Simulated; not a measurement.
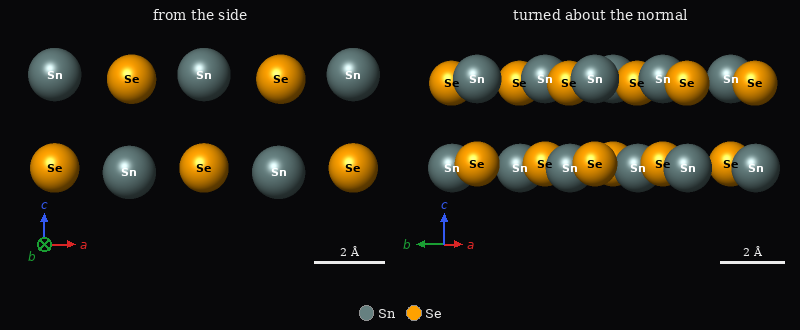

A spheres-only picture of a periodic sheet, seen from the side and turned about the normal. The surface normal points up in side views; the vacuum is left out. 2×2 cells are drawn in the plane, with atoms at the edges repeated.

The cell holds 2 Sn, 2 Se.

Question: Which atoms form the outer planes?

Answer: The top face ends in Se and Sn, the bottom face in Se and Sn. The two faces are alike.

Question: Give the thickness from the bottom atom to the top atom.

Answer: About 2.8 Å from the lowest to the highest atom.

Question: How are the atomic planes stacked?

Answer: Two planes: SnSe / SnSe.

The cell started as a structure listed in the Materials Project. The cell was then strained or its atoms displaced on purpose. It was the input of a calculation with the program.

The LDA single point behind this (4 atoms in its input) took 17 s on 2 threads of virtual AMD Turin (Zen 5), with a peak memory of 0.6 GiB. The host was shared, so the time is rough. The program was a development build.
